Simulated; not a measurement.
# Run report: MgF₂, geometry relaxation (part 1 of 2)

MgF₂ (P4₂/mnm, 6 atoms in the cell), computed with DFT, PBEsol, plane waves, PAW, no spin polarisation.

The structure derives from a Materials Project entry. Figures and captions count atoms from 1; the log counts them from 0 in places.

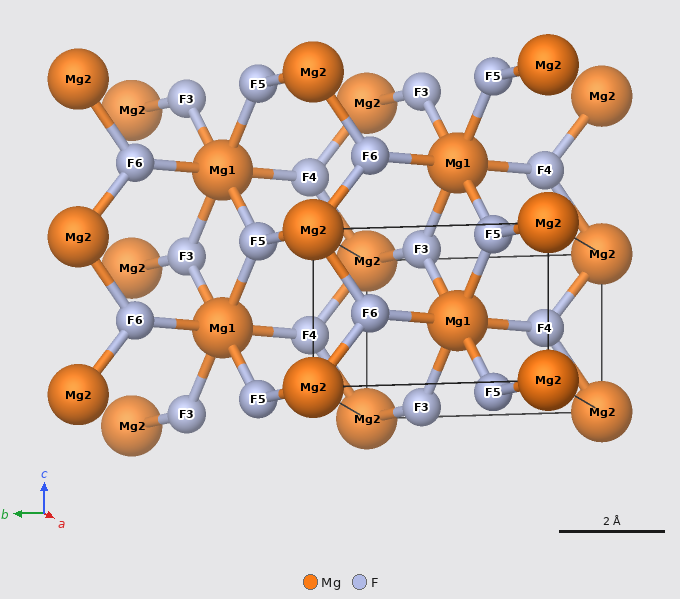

Fig. 1: The input geometry (ball-and-stick view of the cell of the calculation, repeated 1 × 2 × 2, seen at an oblique angle; atoms are numbered from 1 in the order of the input). An atom can appear more than once, as a periodic image. Near neighbours in the periodic cell (some may lie outside the picture): Mg has 6 F at 1.98 to 1.99 Å; F has 3 Mg at 1.98 to 1.99 Å.

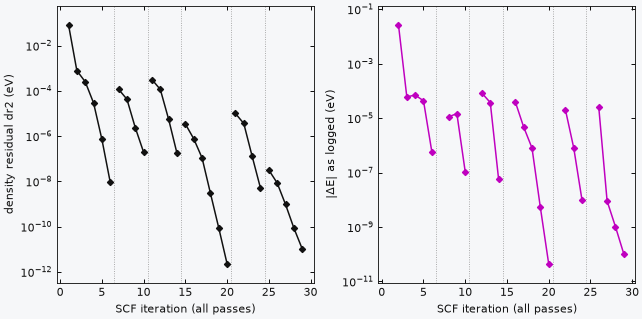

Fig. 2: Convergence of the self-consistent field: density residual dr2 and size of the energy change against the SCF iteration. The dotted lines part the SCF passes of the relaxation: geometry steps, rejected trials and re-solves on a re-selected basis. The 6 passes take 4 to 6 iterations each, 29 in all.

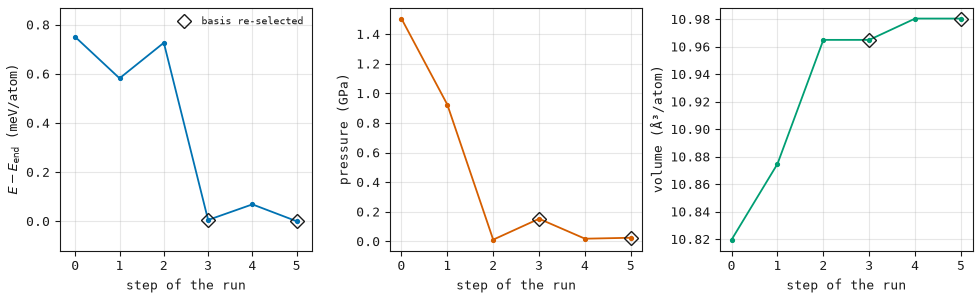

Fig. 3: Progress of the relaxation, step by step (the first geometry is step 0 here and step 1 in the log). After 3 geometry steps the energy has fallen by 0.7 meV per atom. Largest force component: 0.0095 eV/Å at the start, 0.0023 eV/Å at the end. Pressure: 1.51 GPa at the start and 0.02 GPa at the end. No atom moves by more than 0.005 Å relative to the cell. The energy change given includes the shifts at the re-selections in mid-walk, which come without any move. A last SCF at the same geometry on a re-selected plane-wave basis shifts the energy by −0.1 meV per atom.

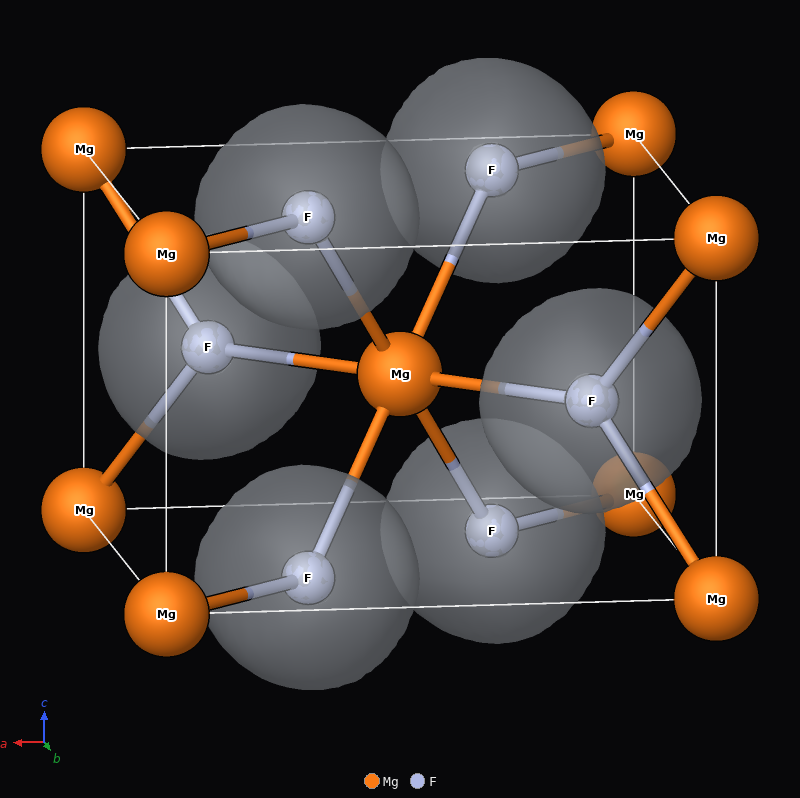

Fig. 4: Isosurface of the ELF at 0.6 (grey), seen at an oblique angle. Only the valence region is drawn (cores and ρ < 0.01 e/Å³ removed). Sticks mark near contacts. The outline is the cell set on symmetry axes. Values along some short contacts: Mg–F (1.99 Å): the ELF is about 0.20 at the midpoint, which marks a closed-shell, largely ionic contact. The plotted fields are those of the smooth pseudo-waves, so they aren't physical inside the PAW spheres.

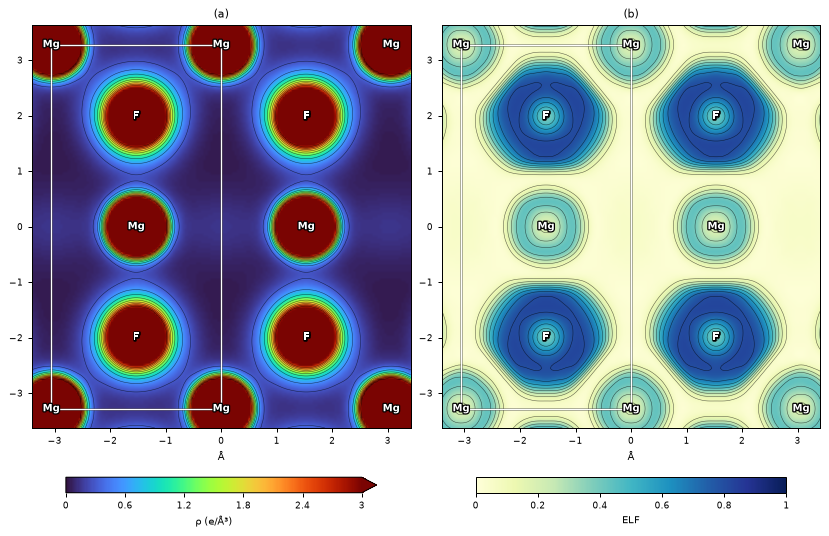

Fig. 5: (a) valence pseudo-density; (b) ELF on the (11̄0) plane of the conventional cell. Mg–F (1.99 Å): ρ is about 0.35 e/Å³ halfway; the ELF is about 0.20 at the midpoint, which marks two separate closed shells. Away from the nuclei the density in this plane falls to 0.04 e/Å³ at its lowest.

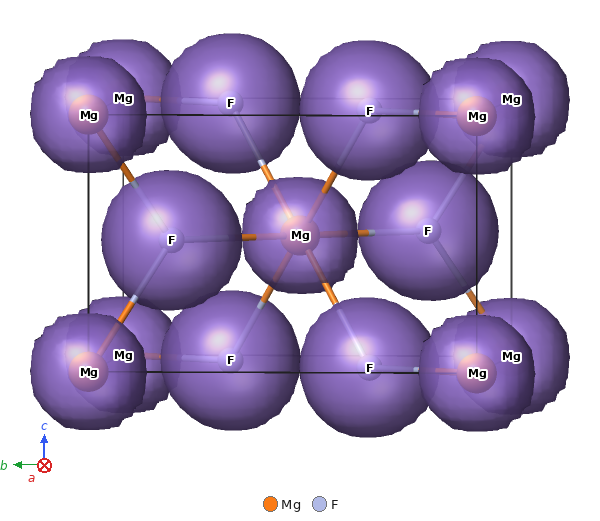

Fig. 6: Isosurface of the valence pseudo-density at 0.6 e/Å³ (purple), seen at an oblique angle. Sticks mark near contacts. The outline is the cell set on symmetry axes. At this value the density breaks into separate islands; it holds about 85 % of the electrons treated as valence (semicore included). It is pinched off along the Mg–F (1.99 Å) contacts. On the grid the lowest density along these lines, outside the cores, is 0.29 e/Å³ (Mg–F, 1.99 Å).

The input and output of the run follow.

**Input**
```yaml
crystal:
  lattice:
    - [4.61519661, 0.0, 0.0]
    - [0.0, 4.61519661, 0.0]
    - [0.0, 0.0, 3.04778351]
  atoms:
    - { symbol: Mg, position: [0.5, 0.5, 0.5] }
    - { symbol: Mg, position: [0.0, 0.0, 0.0] }
    - { symbol: F, position: [0.69707986, 0.69707986, 0.0] }
    - { symbol: F, position: [0.80292014, 0.19707986, 0.5] }
    - { symbol: F, position: [0.30292014, 0.30292014, 0.0] }
    - { symbol: F, position: [0.19707986, 0.80292014, 0.5] }
kpoints:
  mp_grid: { grid: [4, 4, 8] }
hamiltonian:
  xc: pbesol
scf:
  occupations: { method: fermi_dirac, width: 0.03 }
relax:
  f_tol: 0.01
  cell: {}
  max_steps: 120
output:
  write_density: true
  write_potential: true
  elf: true
  volumetric_format: npy
```

Run as:
```bash
dft run input.yaml --threads 2 --pin off --max-ram 2211MiB --backend cpu --events-out ev --progress --plain --runs-dir out
```

**The program's output**
```
Engine: dft, aarch64-unknown-linux-gnu
Pseudopotentials: kind: paw
Pseudopotential: Mg, paw, valence charge 10, recommended cutoff 420 eV (normal), Mg.paw
Pseudopotential: F, paw, valence charge 7, recommended cutoff 420 eV (normal), F.paw
Functional definition: PBEsol
  exchange = pbesol_x
  correlation = pbesol_c
Crystal: 6 atoms, lattice volume = 64.918 Å³
Basis set: ecut = 420 eV, 1259 PW (Γ), exchange–correlation on 64×64×48 points (8 copies of the dense FFT grid, shifted against one another)
Bands: 30, of which v1, the nominal top of the filled ones, is band 24 counted from 1 (23 counted from 0)
Symmetry: 16 space group operations
Space group: P42/mnm (ITA 136), of the structure as read, at distance tolerance 4.0e-5 Å
k-points: 30 of 128
Non-local potential: Mg, projectors of the file, l = 0: 3, l = 1: 2, l = 2: 1
Non-local potential: F, projectors of the file, l = 0: 2, l = 1: 2, l = 2: 1
PAW form: soft (Blöchl's): semilocal exchange-correlation on the pseudo side does not see the compensation charge
PAW frozen core: Mg, regenerated for the run's functional, and the local potential with it (the file was generated under x = pbe(κ = 0.804, μ = 0.2195149727645171), c = pbe(β = 0.06672455060314922))
PAW frozen core: F, regenerated for the run's functional, and the local potential with it (the file was generated under x = pbe(κ = 0.804, μ = 0.2195149727645171), c = pbe(β = 0.06672455060314922))
PAW one-centre angular grid: Mg, 110 points (default); XC on 64 Gauss nodes
PAW one-centre angular grid: F, 110 points (default); XC on 64 Gauss nodes
Initial density: superposition of atomic densities (neutral atoms: chi_scale 0, normalization atom), corrected by the library's trained network
Initial wavefunctions: pseudopotential atomic-orbital guess
Functional: x = pbesol(κ = 0.804, μ = 0.12345679012345678), c = pbesol(β = 0.046)
SCF iter   1: F=—  HF=-7035.914399 eV  |F-HF|=—  |Δ(HF+E_count)|=         —  Δρ=1.47e-2  dr2=8.34e-2  ethr=1.77e-3  ⟨swp⟩=6.1  Hψ=4099  notcnv=0  defer=1
preconditioner: auto → Resta (q_TF=auto, 2.594 Å⁻¹)  ε∞=2.8  [insulator: Δε(μ)=6.831 eV  Ē_g=19.474 eV  σ=0.030 eV  W_gap=1.00  n_scr=18 (ndim 8)  ℏωp=26.1 eV  f_vac=0.090  D(μ)=0.00/eV (n_scr^D=0)  ε∞_Penn≈2.8]
SCF iter   2: F=—  HF=-7035.887431 eV  |F-HF|=—  |Δ(HF+E_count)|=   2.70e-2  Δρ=1.98e-3  dr2=7.76e-4  ethr=1.74e-4  ⟨swp⟩=2.1  Hψ=1656  notcnv=0  defer=52
SCF iter   3: F=—  HF=-7035.887370 eV  |F-HF|=—  |Δ(HF+E_count)|=   6.10e-5  Δρ=8.17e-4  dr2=2.52e-4  ethr=1.62e-6  ⟨swp⟩=2.1  Hψ=1497  notcnv=0  defer=52
SCF iter   4: F=—  HF=-7035.887440 eV  |F-HF|=—  |Δ(HF+E_count)|=   6.99e-5  Δρ=2.76e-4  dr2=2.92e-5  ethr=5.25e-7  ⟨swp⟩=1.0  Hψ=848  notcnv=0  defer=52
SCF iter   5: F=—  HF=-7035.887483 eV  |F-HF|=—  |Δ(HF+E_count)|=   4.36e-5  Δρ=3.98e-5  dr2=7.16e-7  ethr=6.08e-8  ⟨swp⟩=2.4  Hψ=1379  notcnv=0  defer=52
SCF iter   6: F=-7035.887484 eV  HF=-7035.887484 eV  |F-HF|=4.15e-9  |Δ(HF+E_count)|=   5.81e-7  Δρ=3.66e-6  dr2=9.04e-9  ethr=2.08e-10  ⟨swp⟩=8.5  Hψ=5627  notcnv=0
SCF 1 converged in 6 iterations: F = -7035.887484 eV  dr2 = 9.04e-9
  greatest PAW one-centre occupation: 1.000 electrons in one spin orbital (limit 2), on the Mg atom at site 1 (counted from 0), in its partial waves of l = 0
relax step   1: F+E_penalty+E_count = -7035.88748383 eV  Δ(F+E_penalty+E_count) = +0.000e0 eV  max|allowed force component| = 9.494e-3 eV/Å  Δτ_max = 0.0000 Å  P = +1.505 GPa  Ω = 64.918 Å³  (6 SCF iters, dr2 threshold 1.00e-7 eV, accepted)
Crystal: 6 atoms, lattice volume = 65.249 Å³
Initial density: handed on by an earlier stage of this run
Initial wavefunctions: those handed on with the density
iter 1 solved again at ethr=2.70e-7 eV; its pass at ethr=3.10e-3 eV (dr2=1.29e-4 eV) is discarded
SCF iter   1: F=—  HF=-7035.888519 eV  |F-HF|=—  |Δ(HF+E_count)|=         —  Δρ=4.08e-4  dr2=1.17e-4  ethr=2.70e-7  ⟨swp⟩=2.0  Hψ=4155  notcnv=0
preconditioner: auto → Resta (q_TF=auto, 2.592 Å⁻¹)  ε∞=2.8  [insulator: Δε(μ)=6.960 eV  Ē_g=19.547 eV  σ=0.030 eV  W_gap=1.00  n_scr=18 (ndim 8)  ℏωp=26.0 eV  f_vac=0.090  D(μ)=0.00/eV (n_scr^D=0)  ε∞_Penn≈2.8]
SCF iter   2: F=—  HF=-7035.888508 eV  |F-HF|=—  |Δ(HF+E_count)|=   1.12e-5  Δρ=2.28e-4  dr2=4.24e-5  ethr=2.43e-7  ⟨swp⟩=2.1  Hψ=1242  notcnv=0
SCF iter   3: F=—  HF=-7035.888493 eV  |F-HF|=—  |Δ(HF+E_count)|=   1.46e-5  Δρ=4.93e-5  dr2=2.35e-6  ethr=8.83e-8  ⟨swp⟩=2.6  Hψ=1591  notcnv=0
SCF iter   4: F=-7035.888493 eV  HF=-7035.888493 eV  |F-HF|=3.60e-8  |Δ(HF+E_count)|=   1.07e-7  Δρ=2.63e-5  dr2=1.92e-7  ethr=1.25e-9  ⟨swp⟩=8.8  Hψ=5946  notcnv=0
SCF 2 converged in 4 iterations: F = -7035.888493 eV  dr2 = 1.92e-7
relax step   2: F+E_penalty+E_count = -7035.88849280 eV  Δ(F+E_penalty+E_count) = -1.009e-3 eV  max|allowed force component| = 8.625e-3 eV/Å  Δτ_max = 0.0008 Å  P = +0.924 GPa  Ω = 65.249 Å³  energy of the carried Pulay correction = -1.539e-3 eV  (4 SCF iters, dr2 threshold 6.00e-7 eV, accepted)
Crystal: 6 atoms, lattice volume = 65.790 Å³
iter 1 solved again at ethr=6.98e-7 eV; its pass at ethr=3.10e-3 eV (dr2=3.35e-4 eV) is discarded
SCF iter   1: F=—  HF=-7035.887745 eV  |F-HF|=—  |Δ(HF+E_count)|=         —  Δρ=6.66e-4  dr2=3.13e-4  ethr=6.98e-7  ⟨swp⟩=2.0  Hψ=4212  notcnv=0
preconditioner: auto → Resta (q_TF=auto, 2.589 Å⁻¹)  ε∞=2.8  [insulator: Δε(μ)=6.910 eV  Ē_g=19.468 eV  σ=0.030 eV  W_gap=1.00  n_scr=18 (ndim 8)  ℏωp=25.9 eV  f_vac=0.093  D(μ)=0.00/eV (n_scr^D=0)  ε∞_Penn≈2.8]
SCF iter   2: F=—  HF=-7035.887662 eV  |F-HF|=—  |Δ(HF+E_count)|=   8.29e-5  Δρ=3.80e-4  dr2=1.15e-4  ethr=6.52e-7  ⟨swp⟩=2.0  Hψ=1231  notcnv=0
SCF iter   3: F=—  HF=-7035.887625 eV  |F-HF|=—  |Δ(HF+E_count)|=   3.74e-5  Δρ=6.87e-5  dr2=5.45e-6  ethr=2.39e-7  ⟨swp⟩=2.6  Hψ=1587  notcnv=0
SCF iter   4: F=-7035.887625 eV  HF=-7035.887625 eV  |F-HF|=1.88e-7  |Δ(HF+E_count)|=   5.71e-8  Δρ=2.31e-5  dr2=1.71e-7  ethr=1.25e-9  ⟨swp⟩=6.9  Hψ=6066  notcnv=0
SCF 3 converged in 4 iterations: F = -7035.887625 eV  dr2 = 1.71e-7
relax step   3: F+E_penalty+E_count = -7035.88762526 eV  Δ(F+E_penalty+E_count) = +8.675e-4 eV  max|allowed force component| = 3.099e-3 eV/Å  Δτ_max = 0.0018 Å  P = +0.011 GPa  Ω = 65.790 Å³  energy of the carried Pulay correction = -4.041e-3 eV  (4 SCF iters, dr2 threshold 6.00e-7 eV, accepted)
Initial wavefunctions: pseudopotential atomic-orbital guess (no wavefunctions were taken with the density)
iter 1 solved again at ethr=4.48e-8 eV; its pass at ethr=3.10e-3 eV (dr2=2.15e-5 eV) is discarded
SCF iter   1: F=—  HF=-7035.891907 eV  |F-HF|=—  |Δ(HF+E_count)|=         —  Δρ=1.89e-4  dr2=3.43e-6  ethr=4.48e-8  ⟨swp⟩=3.4  Hψ=6541  notcnv=0
preconditioner: auto → Resta (q_TF=auto, 2.589 Å⁻¹)  ε∞=2.8  [insulator: Δε(μ)=6.901 eV  Ē_g=19.463 eV  σ=0.030 eV  W_gap=1.00  n_scr=18 (ndim 8)  ℏωp=25.9 eV  f_vac=0.090  D(μ)=0.00/eV (n_scr^D=0)  ε∞_Penn≈2.8]
SCF iter   2: F=—  HF=-7035.891947 eV  |F-HF|=—  |Δ(HF+E_count)|=   3.98e-5  Δρ=7.91e-5  dr2=7.63e-7  ethr=7.15e-9  ⟨swp⟩=2.0  Hψ=1380  notcnv=0
SCF iter   3: F=—  HF=-7035.891952 eV  |F-HF|=—  |Δ(HF+E_count)|=   4.74e-6  Δρ=3.25e-5  dr2=1.09e-7  ethr=1.59e-9  ⟨swp⟩=2.1  Hψ=1238  notcnv=0
SCF iter   4: F=—  HF=-7035.891953 eV  |F-HF|=—  |Δ(HF+E_count)|=   8.02e-7  Δρ=1.77e-6  dr2=3.02e-9  ethr=2.27e-10  ⟨swp⟩=2.0  Hψ=1270  notcnv=0
SCF iter   5: F=—  HF=-7035.891953 eV  |F-HF|=—  |Δ(HF+E_count)|=   5.34e-9  Δρ=3.46e-7  dr2=8.75e-11  ethr=6.28e-12  ⟨swp⟩=2.0  Hψ=1365  notcnv=0
SCF iter   6: F=-7035.891953 eV  HF=-7035.891953 eV  |F-HF|=5.46e-12  |Δ(HF+E_count)|=  4.46e-11  Δρ=9.27e-8  dr2=2.26e-12  ethr=1.00e-12  ⟨swp⟩=6.0  Hψ=4005  notcnv=0
SCF 4 converged in 6 iterations: F = -7035.891953 eV  dr2 = 2.26e-12
```

Run time: the PBEsol relaxation behind this (6 atoms in its input) took 8.5 s of wall time on 2 threads of Arm Neoverse V2, with a peak memory of 0.35 GiB. The host was shared with other jobs. The program was a development build.
